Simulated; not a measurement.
# Sr2RuO4: a relaxation, part 2 of 3

Aim: for Sr2RuO4, find the bulk's equilibrium cell.

DFT LDA, scalar-relativistic, plane waves, PAW.

## 3. A loose first relaxation

Input file input.yaml:

```yaml
crystal:
  lattice:
    - [-1.9355, 1.9355, 6.351]
    - [1.9355, -1.9355, 6.351]
    - [1.9355, 1.9355, -6.351]
  atoms:
    - { symbol: Sr, position: [0.3538, 0.3538, 0.0] }
    - { symbol: Sr, position: [0.6462, 0.6462, 0.0] }
    - { symbol: Ru, position: [0.0, 0.0, 0.0] }
    - { symbol: O, position: [0.5, 0.0, 0.5] }
    - { symbol: O, position: [0.0, 0.5, 0.5] }
    - { symbol: O, position: [0.163, 0.163, 0.0] }
    - { symbol: O, position: [0.837, 0.837, 0.0] }
basis:
  ecutwfc: 420
kpoints:
  mp_grid: { grid: [8, 8, 8] }
hamiltonian:
  xc: lda
scf:
  occupations: { method: gaussian, width: 0.1 }
output:
  forces: true
  stress: true
  eigenvalues: true
relax:
  adjacent_minimum: "off"
  f_tol: 0.05
  max_steps: 80
  cell: { stress_tol: 0.5 }
```

Command:

```bash
dft run input.yaml --threads 2 --pin off --max-ram 5120MiB --backend cpu --events-out ev --progress --plain --runs-dir out
```

Log:

```text
Warning: RAYON_NUM_THREADS=2 ignored (pool sized by the plan → 2); use --threads N
basis.fft_grid_basis auto: the FFT boxes are laid along the combinations [[1, 0, 1], [0, 1, 1], [0, 0, 1]] of the cell's own vectors, 3.871, 3.871 and 6.916 Å long. The dense box has 27×27×48 points. Along the cell's own vectors, as sized, it would have 48×48×48, 3.16 times as many. Of the 16 symmetry operations that the crystal satisfies within crystal.symmetry.tolerance (time reversal apart; of a slab, those that keep its plane) the dense box along the cell's own vectors carries 16, and the one as laid loses 12 of those. basis.fft_grid_basis: typed keeps the cell's own vectors: state it where this run's energies or levels are differenced outside the engine with another run's, or held beside a run that keeps those vectors.
Engine: dft, x86_64-unknown-linux-gnu
Pseudopotentials: kind: paw
Pseudopotential: Sr, paw, valence charge 10, recommended cutoff 420 eV (normal), Sr.paw
Pseudopotential: Ru, paw, valence charge 16, recommended cutoff 420 eV (normal), Ru.paw
Pseudopotential: O, paw, valence charge 6, recommended cutoff 420 eV (normal), O.paw
Functional definition: SPW92
  exchange = slater_x
  correlation = pw_c
Crystal: 7 atoms, lattice volume = 95.167 Å³
Basis set: ecut = 420 eV, 1905 PW (Γ), FFT grids on a1+a3, a2+a3, a3
Bands: 37, of which v1, the nominal top of the filled ones, is band 30 counted from 1 (29 counted from 0)
Symmetry: 16 space group operations
Space group: I4/mmm (ITA 139), of the structure as read, at distance tolerance 4.6e-5 Å
k-points: 59 of 512
Non-local potential: Sr, projectors of the file, l = 0: 3, l = 1: 2, l = 2: 2
Non-local potential: Ru, projectors of the file, l = 0: 3, l = 1: 2, l = 2: 2, l = 3: 1
Non-local potential: O, projectors of the file, l = 0: 2, l = 1: 2, l = 2: 1
PAW form: soft (Blöchl's): semilocal exchange-correlation on the pseudo side does not see the compensation charge
PAW frozen core: Sr, regenerated for the run's functional, and the local potential with it (the file was generated under x = pbe(κ = 0.804, μ = 0.2195149727645171), c = pbe(β = 0.06672455060314922))
PAW frozen core: Ru, regenerated for the run's functional, and the local potential with it (the file was generated under x = pbe(κ = 0.804, μ = 0.2195149727645171), c = pbe(β = 0.06672455060314922))
PAW frozen core: O, regenerated for the run's functional, and the local potential with it (the file was generated under x = pbe(κ = 0.804, μ = 0.2195149727645171), c = pbe(β = 0.06672455060314922))
PAW one-centre angular grid: Sr, 110 points (default); XC on 64 Gauss nodes
PAW one-centre angular grid: Ru, 590 points (default); XC on 64 Gauss nodes
PAW one-centre angular grid: O, 110 points (default); XC on 64 Gauss nodes
Initial density: superposition of atomic densities (neutral atoms: chi_scale 0, normalization atom), corrected by the library's trained network
Initial wavefunctions: pseudopotential atomic-orbital guess
Functional: x = slater, c = lda
SCF iter   1: F=—  HF=-14873.609618 eV  |F-HF|=—  |Δ(HF+E_count)|=         —  Δρ=1.61e-2  dr2=2.17e-1  ethr=1.77e-3  ⟨swp⟩=8.9  Hψ=10844  notcnv=0  defer=36
preconditioner: auto → LDOS  [metal: Δε(μ)=0.002 eV  Ē_g=13.019 eV  σ=0.100 eV  W_gap=0.01  n_scr=32 (ndim 8)  ℏωp=26.4 eV  f_vac=0.016  D(μ)=4.39/eV (n_scr^D=32)  β→1.0]
SCF iter   2: F=—  HF=-14873.624489 eV  |F-HF|=—  |Δ(HF+E_count)|=   1.49e-2  Δρ=1.96e-2  dr2=3.03e-1  ethr=3.61e-4  ⟨swp⟩=2.7  Hψ=4423  notcnv=0  defer=113
SCF iter   3: F=—  HF=-14873.558029 eV  |F-HF|=—  |Δ(HF+E_count)|=   6.65e-2  Δρ=3.11e-3  dr2=9.33e-3  ethr=3.61e-4  ⟨swp⟩=2.1  Hψ=3653  notcnv=0  defer=113
SCF iter   4: F=—  HF=-14873.556719 eV  |F-HF|=—  |Δ(HF+E_count)|=   1.31e-3  Δρ=1.61e-3  dr2=2.24e-3  ethr=1.55e-5  ⟨swp⟩=1.2  Hψ=2683  notcnv=0  defer=95
SCF iter   5: F=—  HF=-14873.556442 eV  |F-HF|=—  |Δ(HF+E_count)|=   2.77e-4  Δρ=8.88e-4  dr2=8.99e-4  ethr=3.73e-6  ⟨swp⟩=2.7  Hψ=3710  notcnv=0  defer=95
SCF iter   6: F=—  HF=-14873.556320 eV  |F-HF|=—  |Δ(HF+E_count)|=   1.22e-4  Δρ=5.50e-4  dr2=3.05e-4  ethr=1.50e-6  ⟨swp⟩=1.0  Hψ=2080  notcnv=0  defer=95
SCF iter   7: F=—  HF=-14873.556259 eV  |F-HF|=—  |Δ(HF+E_count)|=   6.08e-5  Δρ=1.91e-4  dr2=2.92e-5  ethr=5.09e-7  ⟨swp⟩=1.9  Hψ=2233  notcnv=0  defer=95
SCF iter   8: F=—  HF=-14873.556255 eV  |F-HF|=—  |Δ(HF+E_count)|=   3.69e-6  Δρ=3.75e-5  dr2=8.48e-7  ethr=4.87e-8  ⟨swp⟩=2.3  Hψ=3188  notcnv=0  defer=95
SCF iter   9: F=-14873.556255 eV  HF=-14873.556255 eV  |F-HF|=2.76e-9  |Δ(HF+E_count)|=   1.97e-7  Δρ=5.39e-6  dr2=1.89e-8  ethr=1.67e-10  ⟨swp⟩=10.2  Hψ=11780  notcnv=0
SCF 1 converged in 9 iterations: F = -14873.556255 eV  dr2 = 1.89e-8
relax step   1: F+E_penalty+E_count = -14873.55625489 eV  Δ(F+E_penalty+E_count) = +0.000e0 eV  max|allowed force component| = 2.904e-1 eV/Å  Δτ_max = 0.0000 Å  P = -8.164 GPa  Ω = 95.167 Å³  (9 SCF iters, dr2 threshold 1.00e-7 eV, accepted)
Crystal: 7 atoms, lattice volume = 89.167 Å³
Basis set: ecut = 420 eV, 1745 PW (Γ), FFT grids on a1+a3, a2+a3, a3
Initial density: handed on by an earlier stage of this run
Initial wavefunctions: those handed on with the density
iter 1 solved again at ethr=2.34e-4 eV; its pass at ethr=3.10e-3 eV (dr2=1.40e-1 eV) is discarded
SCF iter   1: F=—  HF=-14873.725538 eV  |F-HF|=—  |Δ(HF+E_count)|=         —  Δρ=9.97e-3  dr2=1.40e-1  ethr=2.34e-4  ⟨swp⟩=2.0  Hψ=11723  notcnv=0
preconditioner: auto → Kerker (q_TF=auto, 2.554 Å⁻¹)  [metal: Δε(μ)=0.024 eV  Ē_g=13.506 eV  σ=0.100 eV  W_gap=0.13  n_scr=32 (ndim 8)  ℏωp=27.2 eV  f_vac=0.007  D(μ)=4.12/eV (n_scr^D=32)]
SCF iter   2: F=—  HF=-14873.707735 eV  |F-HF|=—  |Δ(HF+E_count)|=   1.78e-2  Δρ=4.89e-3  dr2=5.42e-2  ethr=2.33e-4  ⟨swp⟩=1.2  Hψ=2193  notcnv=0
SCF iter   3: F=—  HF=-14873.696315 eV  |F-HF|=—  |Δ(HF+E_count)|=   1.14e-2  Δρ=1.46e-3  dr2=6.48e-3  ethr=9.03e-5  ⟨swp⟩=1.7  Hψ=2286  notcnv=0
SCF iter   4: F=—  HF=-14873.694604 eV  |F-HF|=—  |Δ(HF+E_count)|=   1.71e-3  Δρ=6.62e-4  dr2=1.09e-3  ethr=1.08e-5  ⟨swp⟩=2.3  Hψ=3028  notcnv=0
SCF iter   5: F=—  HF=-14873.694337 eV  |F-HF|=—  |Δ(HF+E_count)|=   2.66e-4  Δρ=2.37e-4  dr2=1.59e-4  ethr=1.81e-6  ⟨swp⟩=2.1  Hψ=2912  notcnv=0
SCF iter   6: F=—  HF=-14873.694295 eV  |F-HF|=—  |Δ(HF+E_count)|=   4.20e-5  Δρ=9.57e-5  dr2=1.39e-5  ethr=2.66e-7  ⟨swp⟩=2.3  Hψ=3269  notcnv=0
SCF iter   7: F=—  HF=-14873.694292 eV  |F-HF|=—  |Δ(HF+E_count)|=   3.02e-6  Δρ=4.12e-5  dr2=1.61e-6  ethr=2.32e-8  ⟨swp⟩=2.1  Hψ=3438  notcnv=0  defer=1
SCF iter   8: F=-14873.694292 eV  HF=-14873.694292 eV  |F-HF|=1.30e-8  |Δ(HF+E_count)|=   2.42e-7  Δρ=9.27e-6  dr2=4.85e-8  ethr=1.17e-9  ⟨swp⟩=9.3  Hψ=10613  notcnv=0
SCF 2 converged in 8 iterations: F = -14873.694292 eV  dr2 = 4.85e-8
relax step   2: F+E_penalty+E_count = -14873.69429201 eV  Δ(F+E_penalty+E_count) = -1.380e-1 eV  max|allowed force component| = 2.075e-1 eV/Å  Δτ_max = 0.0178 Å  P = +2.174 GPa  Ω = 89.167 Å³  energy of the carried Pulay correction = +2.656e-2 eV  (8 SCF iters, dr2 threshold 7.00e-7 eV, accepted)
Crystal: 7 atoms, lattice volume = 90.486 Å³
Basis set: ecut = 420 eV, 1777 PW (Γ), FFT grids on a1+a3, a2+a3, a3
iter 1 solved again at ethr=8.10e-5 eV; its pass at ethr=3.10e-3 eV (dr2=4.86e-2 eV) is discarded
SCF iter   1: F=—  HF=-14873.710879 eV  |F-HF|=—  |Δ(HF+E_count)|=         —  Δρ=6.13e-3  dr2=4.79e-2  ethr=8.10e-5  ⟨swp⟩=2.4  Hψ=12488  notcnv=0
preconditioner: auto → Kerker (q_TF=auto, 2.548 Å⁻¹)  [metal: Δε(μ)=0.010 eV  Ē_g=13.371 eV  σ=0.100 eV  W_gap=0.06  n_scr=32 (ndim 8)  ℏωp=27.0 eV  f_vac=0.009  D(μ)=3.79/eV (n_scr^D=32)]
SCF iter   2: F=—  HF=-14873.703830 eV  |F-HF|=—  |Δ(HF+E_count)|=   7.05e-3  Δρ=2.85e-3  dr2=1.73e-2  ethr=7.99e-5  ⟨swp⟩=1.0  Hψ=2183  notcnv=0
SCF iter   3: F=—  HF=-14873.699419 eV  |F-HF|=—  |Δ(HF+E_count)|=   4.41e-3  Δρ=1.08e-3  dr2=4.07e-3  ethr=2.88e-5  ⟨swp⟩=2.0  Hψ=2450  notcnv=0
SCF iter   4: F=—  HF=-14873.698411 eV  |F-HF|=—  |Δ(HF+E_count)|=   1.01e-3  Δρ=5.67e-4  dr2=7.33e-4  ethr=6.78e-6  ⟨swp⟩=2.0  Hψ=3179  notcnv=0
SCF iter   5: F=—  HF=-14873.698205 eV  |F-HF|=—  |Δ(HF+E_count)|=   2.05e-4  Δρ=2.38e-4  dr2=8.67e-5  ethr=1.22e-6  ⟨swp⟩=2.2  Hψ=3347  notcnv=0
SCF iter   6: F=—  HF=-14873.698191 eV  |F-HF|=—  |Δ(HF+E_count)|=   1.43e-5  Δρ=8.15e-5  dr2=9.50e-6  ethr=1.44e-7  ⟨swp⟩=2.3  Hψ=3510  notcnv=0
SCF iter   7: F=-14873.698189 eV  HF=-14873.698189 eV  |F-HF|=3.98e-7  |Δ(HF+E_count)|=   1.70e-6  Δρ=2.73e-5  dr2=6.88e-7  ethr=1.17e-9  ⟨swp⟩=6.7  Hψ=11601  notcnv=0
SCF 3 converged in 7 iterations: F = -14873.698189 eV  dr2 = 6.88e-7
relax step   3: F+E_penalty+E_count = -14873.69818893 eV  Δ(F+E_penalty+E_count) = -3.897e-3 eV  max|allowed force component| = 3.030e-1 eV/Å  Δτ_max = 0.0384 Å  P = +0.047 GPa  Ω = 90.486 Å³  energy of the carried Pulay correction = +2.057e-2 eV  (7 SCF iters, dr2 threshold 7.00e-7 eV, accepted)
Crystal: 7 atoms, lattice volume = 90.392 Å³
iter 1 solved again at ethr=3.18e-5 eV; its pass at ethr=3.10e-3 eV (dr2=1.91e-2 eV) is discarded
SCF iter   1: F=—  HF=-14873.711432 eV  |F-HF|=—  |Δ(HF+E_count)|=         —  Δρ=3.53e-3  dr2=2.06e-2  ethr=3.18e-5  ⟨swp⟩=2.0  Hψ=9646  notcnv=0
preconditioner: auto → LDOS  [metal: Δε(μ)=0.016 eV  Ē_g=13.396 eV  σ=0.100 eV  W_gap=0.09  n_scr=32 (ndim 8)  ℏωp=27.1 eV  f_vac=0.010  D(μ)=4.26/eV (n_scr^D=32)  β→1.0]
SCF iter   2: F=—  HF=-14873.709539 eV  |F-HF|=—  |Δ(HF+E_count)|=   1.89e-3  Δρ=3.53e-3  dr2=1.11e-2  ethr=3.18e-5  ⟨swp⟩=2.0  Hψ=3788  notcnv=0
preconditioner: auto → Kerker (q_TF=auto, 2.548 Å⁻¹)  [metal: Δε(μ)=0.019 eV  Ē_g=13.399 eV  σ=0.100 eV  W_gap=0.11  n_scr=32 (ndim 8)  ℏωp=27.1 eV  f_vac=0.010  D(μ)=4.07/eV (n_scr^D=32)  β→0.5]
SCF iter   3: F=—  HF=-14873.706530 eV  |F-HF|=—  |Δ(HF+E_count)|=   3.01e-3  Δρ=5.21e-4  dr2=3.10e-4  ethr=1.85e-5  ⟨swp⟩=2.0  Hψ=3318  notcnv=0
SCF iter   4: F=—  HF=-14873.706475 eV  |F-HF|=—  |Δ(HF+E_count)|=   5.56e-5  Δρ=2.46e-4  dr2=1.19e-4  ethr=5.17e-7  ⟨swp⟩=1.4  Hψ=2534  notcnv=0
SCF iter   5: F=—  HF=-14873.706437 eV  |F-HF|=—  |Δ(HF+E_count)|=   3.75e-5  Δρ=7.91e-5  dr2=9.24e-6  ethr=1.98e-7  ⟨swp⟩=2.6  Hψ=3716  notcnv=0
SCF iter   6: F=-14873.706434 eV  HF=-14873.706434 eV  |F-HF|=8.46e-8  |Δ(HF+E_count)|=   2.68e-6  Δρ=2.04e-5  dr2=2.87e-7  ethr=1.17e-9  ⟨swp⟩=5.6  Hψ=11379  notcnv=0
SCF 4 converged in 6 iterations: F = -14873.706434 eV  dr2 = 2.87e-7
relax step   4: F+E_penalty+E_count = -14873.70643423 eV  Δ(F+E_penalty+E_count) = -8.245e-3 eV  max|allowed force component| = 1.589e-2 eV/Å  Δτ_max = 0.0230 Å  P = +0.117 GPa  Ω = 90.392 Å³  energy of the carried Pulay correction = +2.099e-2 eV  (6 SCF iters, dr2 threshold 7.00e-7 eV, accepted)
Initial wavefunctions: pseudopotential atomic-orbital guess (no wavefunctions were taken with the density)
iter 1 solved again at ethr=1.01e-6 eV; its pass at ethr=3.10e-3 eV (dr2=6.04e-4 eV) is discarded
SCF iter   1: F=—  HF=-14873.689901 eV  |F-HF|=—  |Δ(HF+E_count)|=         —  Δρ=4.30e-4  dr2=2.51e-5  ethr=1.01e-6  ⟨swp⟩=3.3  Hψ=16668  notcnv=0
preconditioner: auto → LDOS  [metal: Δε(μ)=0.019 eV  Ē_g=13.394 eV  σ=0.100 eV  W_gap=0.11  n_scr=32 (ndim 8)  ℏωp=27.1 eV  f_vac=0.010  D(μ)=4.14/eV (n_scr^D=32)  β→1.0]
SCF iter   2: F=—  HF=-14873.689907 eV  |F-HF|=—  |Δ(HF+E_count)|=   6.00e-6  Δρ=2.14e-4  dr2=2.83e-5  ethr=4.19e-8  ⟨swp⟩=2.0  Hψ=3614  notcnv=0
SCF iter   3: F=—  HF=-14873.689899 eV  |F-HF|=—  |Δ(HF+E_count)|=   8.24e-6  Δρ=9.50e-5  dr2=6.39e-6  ethr=4.19e-8  ⟨swp⟩=2.0  Hψ=3480  notcnv=0
SCF iter   4: F=—  HF=-14873.689895 eV  |F-HF|=—  |Δ(HF+E_count)|=   4.25e-6  Δρ=1.85e-5  dr2=2.52e-7  ethr=1.07e-8  ⟨swp⟩=2.0  Hψ=2772  notcnv=0
SCF iter   5: F=—  HF=-14873.689895 eV  |F-HF|=—  |Δ(HF+E_count)|=   4.44e-8  Δρ=6.68e-6  dr2=3.53e-8  ethr=4.21e-10  ⟨swp⟩=2.0  Hψ=2793  notcnv=0
SCF iter   6: F=—  HF=-14873.689895 eV  |F-HF|=—  |Δ(HF+E_count)|=   4.71e-9  Δρ=3.53e-6  dr2=1.32e-8  ethr=1.17e-11  ⟨swp⟩=6.5  Hψ=9649  notcnv=0
SCF iter   7: F=-14873.689895 eV  HF=-14873.689895 eV  |F-HF|=2.98e-9  |Δ(HF+E_count)|=   2.09e-9  Δρ=1.68e-6  dr2=3.35e-9  ethr=1.17e-11  ⟨swp⟩=4.0  Hψ=7161  notcnv=0
SCF 5 converged in 7 iterations: F = -14873.689895 eV  dr2 = 3.35e-9
relax step   5: F+E_penalty+E_count = -14873.68989459 eV  Δ(F+E_penalty+E_count) = +1.654e-2 eV  max|allowed force component| = 1.694e-2 eV/Å  Δτ_max = 0.0000 Å  P = -0.180 GPa  Ω = 90.392 Å³  stress off target by 3.04e-1 GPa  SCF on the basis re-selected at this cell (its energy is not comparable with the rows above)  (7 SCF iters)
basis re-selected at this cell: Δ(F+E_penalty+E_count) = +1.654e-2 eV, ΔP = -0.297 GPa vs the last step (what re-selecting the basis moved, of the pressure what is left beyond the Pulay correction that the steps carried, after the strain that the cell walked since its last selection, with what the two solves' SCF thresholds leave and, on support functions, any second-order correction that the steps lacked; it is no measure of the basis error at this ecutwfc). This SCF's stress stands 3.04e-1 GPa from its target on what of the cell is left free (relax.cell.stress_tol is 5.00e-1 GPa) and its largest allowed force component is 1.69e-2 eV/Å (relax.f_tol is 5.00e-2 eV/Å): within both
SCF converged after 7 iterations
Free energy (F): -14873.689895 eV
Harris-Foulkes:  -14873.689895 eV  (|F-HF|=2.98e-9)
Internal energy: -14873.669189 eV  (E = F + TS)
E sigma→0 (E₀):  -14873.679542 eV
Entropy (-TS):   -0.020705 eV (-2.958 meV/atom)
Fermi energy:    12.093471 eV
--- Per-component energies (eV) ---
  E_band       = -277.231928
  E_kinetic    = 1707.710068
  E_local      = -4869.428609  (includes V_loc(G=0)·N_el)
  E_nonlocal   = 960.964865
  E_hartree    = 1660.094427
  E_xc         = -825.924782
  E_vxc        = -939.690418  (∫ρ·V_xc dr)
  E_paw        = -9123.182511  (= ΣΔE_a)
  E_vpaw       = -456.988797  (= ΣTr[D̂ρ^β])
  E_aug_tail   = 0.009662  (compensation charges beyond the density's cutoff)
  E_ewald      = -4385.459951
  E_core_change = 1.547642  (= ΣΔE_core)
  E_smearing   = -0.020705  (= −TS)
  E_closure    = -0.000000  (closes the sum)
  Σ components = -14873.689895   (vs F -14873.689895, Δ=0.00e0)
--- Forces (eV/Å), atoms counted from 1 ---
  atom   1  Sr    -0.00000000     0.00000000    -0.01694016
  atom   2  Sr     0.00000000     0.00000000     0.01694016
  atom   3  Ru     0.00000000     0.00000000     0.00000000
  atom   4  O     -0.00000000    -0.00000000    -0.00000000
  atom   5  O      0.00000000     0.00000000     0.00000000
  atom   6  O     -0.00000000    -0.00000000     0.00649136
  atom   7  O     -0.00000000    -0.00000000    -0.00649136
  max |Σ_I F_I| component: 1.08e-17 eV/Å
--- Stress (GPa, compression-positive) ---
       -0.117421       0.000000      -0.000000
        0.000000      -0.117421       0.000000
       -0.000000       0.000000      -0.304240
  P = ⅓ Tr σ = -0.1797 GPa (-1.797 kbar)
--- Band table (eV; the first three rows and the last of 59) ---
  k-point 0: bands = ["-62.0133", "-32.2272", "-32.2272", "-31.8755", "-21.8363", "-21.7328", "-8.2572", "-7.3086", "-5.7538", "-5.3070", "-3.8717", "-3.8717", "-3.7493", "-3.7493", "-3.3748", "-3.3528", "6.4766", "6.4766", "6.7796", "6.7898", "7.6744", "8.1268", "8.1268", "8.4815", "8.4815", "9.0359", "9.7189", "9.8419", "9.8419", "10.9415", "10.9415", "12.4881", "13.7036", "15.2303", "15.3471", "16.2600", "17.3343"]
  k-point 1: bands = ["-62.0132", "-32.2319", "-32.2317", "-31.8748", "-21.8206", "-21.7298", "-8.0843", "-7.2490", "-5.8867", "-5.4880", "-3.9439", "-3.7444", "-3.7403", "-3.5997", "-3.3610", "-3.2688", "5.9074", "5.9960", "6.3127", "6.6195", "6.9414", "7.3870", "8.1994", "8.3517", "8.8994", "9.2901", "9.7196", "9.7599", "10.2484", "10.9607", "11.0384", "13.7487", "14.0819", "15.7763", "15.9528", "16.8080", "17.7425"]
  k-point 2: bands = ["-62.0130", "-32.2429", "-32.2426", "-31.8731", "-21.7838", "-21.7228", "-7.6365", "-7.0975", "-5.9868", "-5.6488", "-4.1139", "-3.7127", "-3.7097", "-3.5673", "-3.3920", "-3.1404", "4.6611", "4.9075", "5.4836", "5.7682", "6.2768", "6.9946", "8.4886", "8.6258", "8.7505", "9.3088", "9.6079", "9.7045", "11.4805", "11.5512", "11.5886", "14.7909", "15.9844", "16.5540", "16.8663", "18.1748", "18.2572"]
  k-point 58: bands = ["-62.0133", "-32.2272", "-32.2272", "-31.8755", "-21.8074", "-21.7620", "-8.2848", "-7.3088", "-5.5523", "-5.3874", "-3.9233", "-3.9233", "-3.6936", "-3.6936", "-3.5802", "-3.2784", "6.4918", "6.4918", "6.8614", "7.1596", "7.7069", "8.0831", "8.0831", "8.3963", "8.3963", "8.9477", "9.0376", "9.6576", "9.6576", "11.3743", "11.3743", "12.4822", "14.2065", "14.5139", "15.9071", "16.7106", "17.4373"]
--- Relaxed structure (4 steps of the walk, 4 accepted, 1 SCFs on fresh bases) ---
  F+E_penalty+E_count = -14873.68989459 eV   max|allowed force component| = 1.694e-2 eV/Å   (the final SCF, on the basis selected at the relaxed cell)
  cell:  # Å, volume = 90.3919 Å³
    - [-1.8986886229765327, 1.8986886229765327, 6.2684796529671445]
    - [1.8986886229765327, -1.8986886229765327, 6.2684796529671445]
    - [1.8986886229765327, 1.8986886229765327, -6.2684796529671445]
  atoms:
    - { symbol: Sr, position: [0.3528494587560875, 0.3528494587560875, -7.36227933599816e-33] }
    - { symbol: Sr, position: [0.6471505412439127, 0.6471505412439127, -7.48644120286043e-33] }
    - { symbol: Ru, position: [-6.773027023784312e-35, 2.1942857815280565e-33, 2.005256191851559e-33] }
    - { symbol: O, position: [0.5, 1.1081483304690652e-33, 0.5] }
    - { symbol: O, position: [-5.4529591985634694e-34, 0.5, 0.5] }
    - { symbol: O, position: [0.16280797405864295, 0.16280797405864295, 5.44010552691667e-33] }
    - { symbol: O, position: [0.8371920259413571, 0.8371920259413571, 4.898516593641899e-33] }
```

Run time: 22 s. Hardware: 2 threads of Intel Xeon 6975P-C (Granite Rapids), shared host; peak memory 0.53 GiB.

Relaxation path:

| step | energy from step 1 (eV/cell) | largest force component (eV/Å) | pressure (GPa) | volume (Å³) |
| --- | --- | --- | --- | --- |
| 1 | 0.0000 | 0.2904 | -8.16 | 95.17 |
| 2 | -0.1380 | 0.2075 | 2.17 | 89.17 |
| 3 | -0.1419 | 0.3030 | 0.05 | 90.49 |
| 4 | -0.1502 | 0.0159 | 0.12 | 90.39 |
| 5 | -0.1336 | 0.0169 | -0.18 | 90.39 |

Step 1 is the start. Step 5 repeats the geometry before it on a plane-wave basis chosen anew for that cell, so its energy need not be comparable with the rows above.

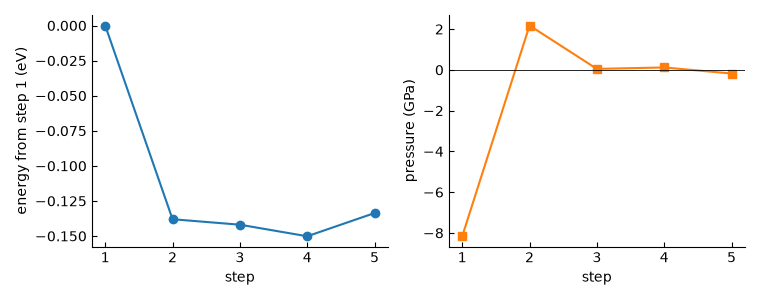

Energy and pressure along the relaxation.

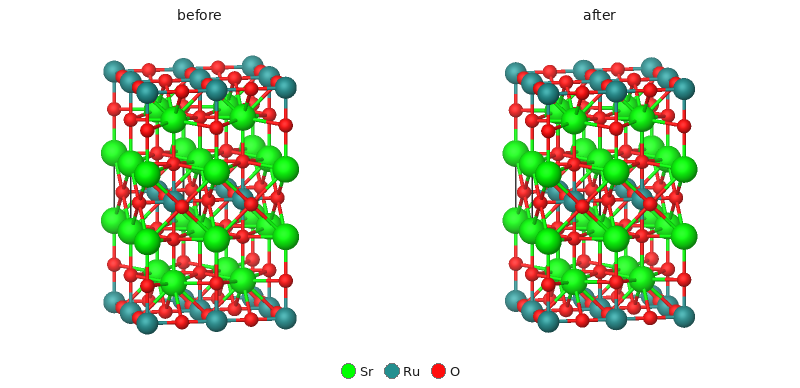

The structure before (left) and after (right) the relaxation, drawn at the same scale.

Lengths and angles in the start's conventional setting:

|  | before | after | change |
| --- | --- | --- | --- |
| a (Å) | 3.871 | 3.797 | -1.9 % |
| b (Å) | 3.871 | 3.797 | -1.9 % |
| c (Å) | 12.702 | 12.537 | -1.3 % |
| volume (Å³/atom) | 13.60 | 12.91 | -5.0 % |
| shortest distance (Å) | 1.935 | 1.899 | -1.9 % |
| space group (0.01 Å) | I4/mmm | I4/mmm | same |

Forces and stress were held to the start's 16 operations: a distortion of lower symmetry was not tested.

[end of part 2 of 3]
